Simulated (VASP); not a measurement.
System: CsCl-type KF, space group Pm-3m (No. 221), 2 atoms in the cell; cubic a = 3.259 Å. Starting point: r2SCAN, VASP PAW PBE potentials, release 64 (K_sv_GW, F_GW), no spin polarisation, no spin-orbit coupling, 5×5×5 k mesh, 500 eV cutoff, Gaussian smearing of 0.01 eV (VASP). Many-body step: G0W0 with cutoff of the response function 100 eV, frequency points 64, empty bands 46 and GW iterations 1.

In r2SCAN the smallest gap over these k points is 7.19 eV, with direct gaps of 7.21 eV at Γ, 8.22 eV at (0.20, 0.00, 0.00) and 9.61 eV at (0.40, 0.40, 0.00).

**What does G0W0 give?**

Over the k points that were corrected, the smallest gap goes from 7.19 eV in r2SCAN ((0.40, 0.40, 0.00) to Γ) to 10.11 eV in G0W0 ((0.40, 0.40, 0.00) to Γ), a change of +2.92 eV (+41 %). Counted from the valence top, the lowest empty level moves by +2.92 eV at Γ, +3.08 eV at (0.20, 0.00, 0.00) and +3.93 eV at (0.40, 0.40, 0.00); over the 10 points that were corrected the shifts run from +2.92 to +4.45 eV: a spread of 1.53 eV on a mean of 3.65 eV, so one scissor shift doesn't describe this level. The top filled level also moves against the valence top, by −0.16 eV at (0.40, 0.40, 0.40). The quasiparticle weight (renormalisation factor) lies between 0.80 and 0.89 for the top filled and first empty levels.

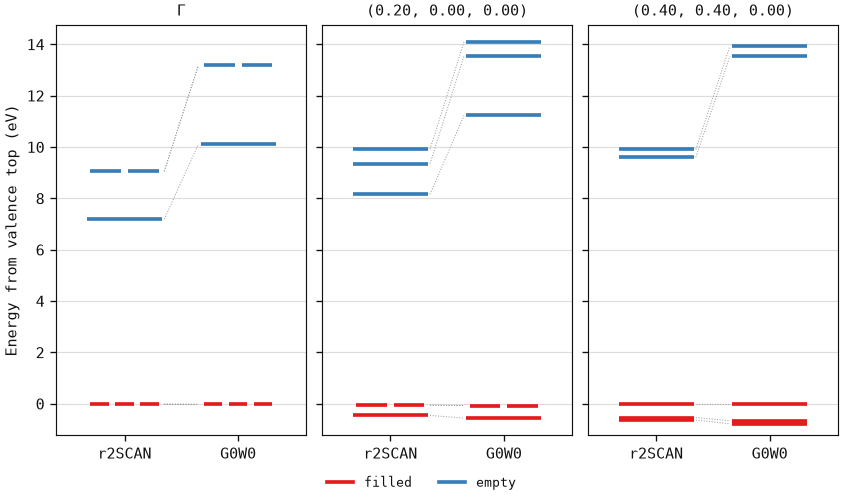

Levels at Γ, (0.20, 0.00, 0.00) and (0.40, 0.40, 0.00) in r2SCAN and in G0W0, each set counted from its own valence top. Degenerate partners of corrected states are drawn at the same energy.

| k point | r2SCAN direct gap (eV) | G0W0 direct gap (eV) |
| --- | --- | --- |
| Γ | 7.21 | 10.13 |
| (0.20, 0.00, 0.00) | 8.22 | 11.31 |
| (0.40, 0.40, 0.00) | 9.61 | 13.54 |

Bands, screening cutoff and mesh are small and nothing is extrapolated, so the quasiparticle values aren't converged. The PAW data sets were made with another functional. An odd mesh through Γ misses points on the zone boundary, where band edges often lie. The usual form of KF is rocksalt.

Cost: the VASP run behind this (2 atoms in its input) took 91 s of wall time on one MPI rank of Intel Xeon Platinum 8488C (Sapphire Rapids). The command was `mpirun -np 1 vasp_std > vasp.out`. The host was shared with other jobs, which can slow a run.
